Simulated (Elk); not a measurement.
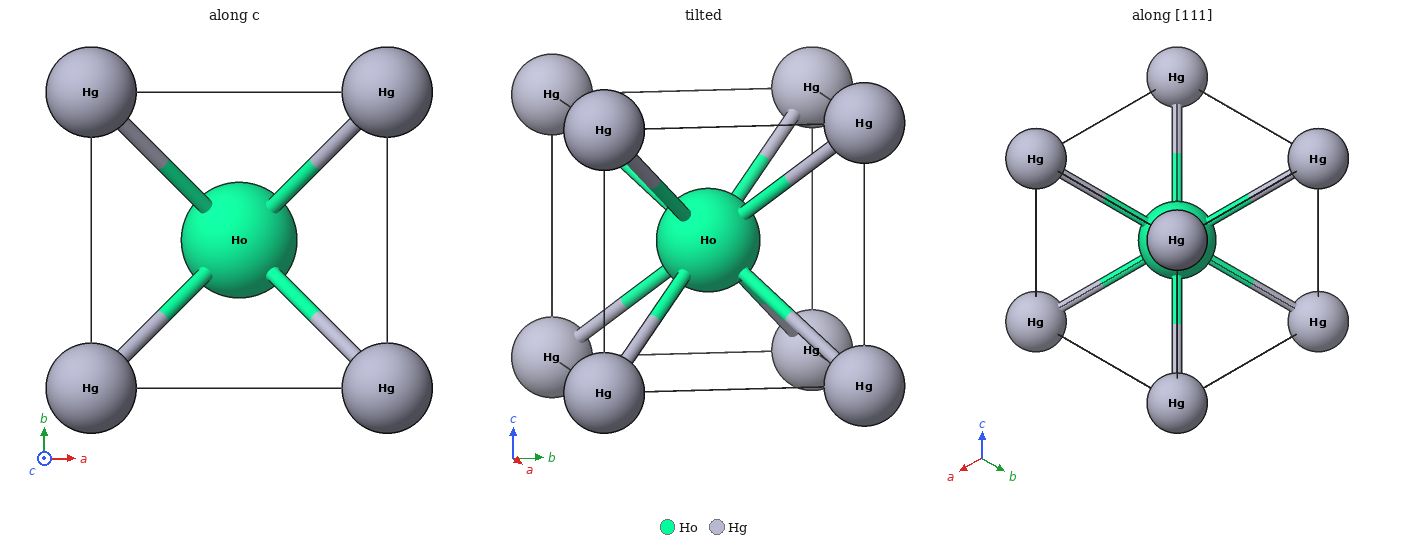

The figure gives a ball-and-stick picture of the atoms, viewed along the c axis, slightly off an axis and along [111]. Atoms at the boundary of the conventional unit cell (the box) are drawn once for each face, edge or corner they touch.

Counted as bonded: Hg–Ho up to 3.53 Å (cut-off distances).

Count the atoms and give the formula.

HoHg. The cell holds 1 Ho, 1 Hg, counting shared atoms by their share.

What are the crystal system and the lattice centring?

Primitive cubic.

State the space group and its number.

Pm-3m (No. 221), with Ho on 1b and Hg on 1a.

To which atoms is each Ho bonded?

Each Ho has eight Hg in a cubic arrangement.

Does the bonding give isolated units, chains, sheets or a framework?

The bonds build a three-dimensional framework.

The starting point was a structure listed in the Materials Project. The cell was then strained or its atoms displaced on purpose. It was run through Elk as a DFT input.

Timing: the Elk run behind this (2 atoms in its input) took 5 min of wall time on one thread (processor not recorded).
